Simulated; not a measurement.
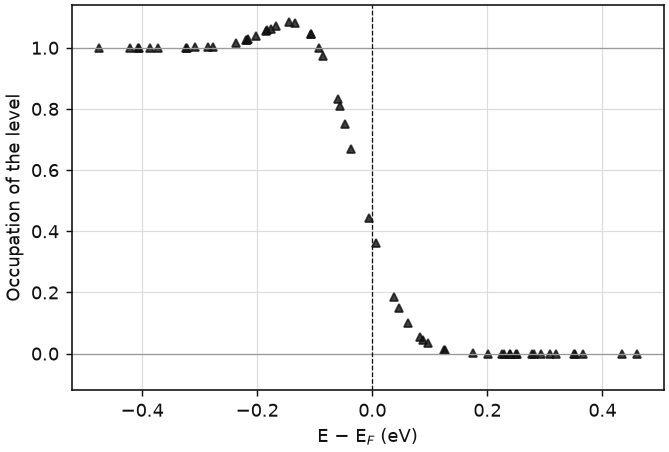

Occupations of the one-electron levels of the k mesh against their energy, from a run on O (slab), 6 atoms in the cell, with the program.

**Name the smearing function and its width.**

cold (Marzari-Vanderbilt) smearing with a width of 0.1 eV. The occupations overshoot 1 below the Fermi level (up to 1.08) but never turn negative, and they are not symmetric about it.

Time and hardware: the run behind this (6 atoms in its input) took 38 s (wall time) on one thread of Intel Xeon Platinum 8259CL (Skylake/Cascade Lake). The host was shared with other jobs. The program was a development build.
